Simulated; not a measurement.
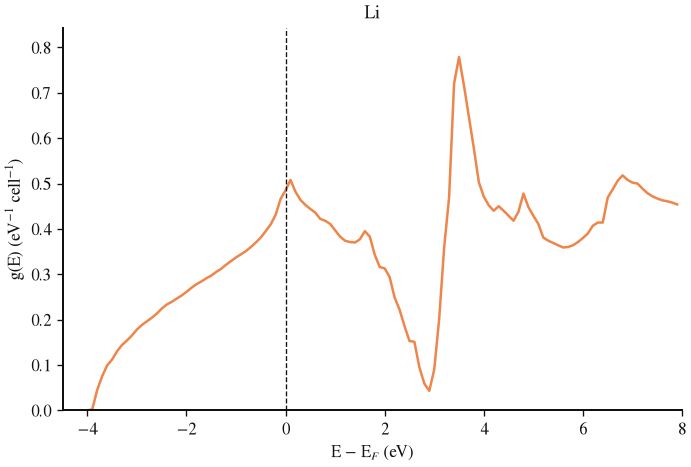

Density of states. Energies are counted from the Fermi level.

The input:

```yaml
crystal:
  lattice:
    - [0.0, 2.202, 2.202]
    - [2.202, 0.0, 2.202]
    - [2.202, 2.202, 0.0]
  atoms:
    - { symbol: Li, position: [0.0, 0.0, 0.0] }
hamiltonian:
  xc: r2scan
  pseudopotentials: { kind: paw }
  dispersion: rvv10
kpoints:
  mp_grid: { grid: [10, 10, 10] }
scf:
  occupations: { method: methfessel_paxton, width: 0.05 }
  n_extra_bands: 6
output:
  forces: true
  stress: true
  eigenvalues: true
  dos: { projected: false, de: 0.05, nscf_kmesh: { grid: [15, 15, 15] } }
  write_density: true
  write_potential: true
  elf: true
  volumetric_format: npy
```

System: fcc Li, space group Fm-3m (No. 225), 1 atom in the primitive cell.

Computed with an electronic-structure code: r2SCAN+rVV10, built-in PAW, no spin polarisation, no spin-orbit coupling, 10×10×10 k mesh in the self-consistent step, 500 eV cutoff, Methfessel-Paxton smearing of 0.05 eV.

### Metal or insulator, and how many states lie at the Fermi level?

It is a metal. The density of states at the Fermi level is about 0.47 per eV and cell (mean within 0.25 eV).

The density of states comes from the program's own step for it, whose mesh and broadening can differ from those of the self-consistent step. The PAW data sets were made with another functional. This isn't the form of Li at room conditions, which is bcc.

Timing: a run of the calculation behind this took 5.7 s on one thread of Intel Xeon Platinum 8259CL (Skylake/Cascade Lake). The command was `dft run input.yaml --threads 1 --pin off --max-ram 2560MiB --backend cpu --events-out ev --progress --plain --runs-dir out`. The host was shared with other jobs. The program was a development build.
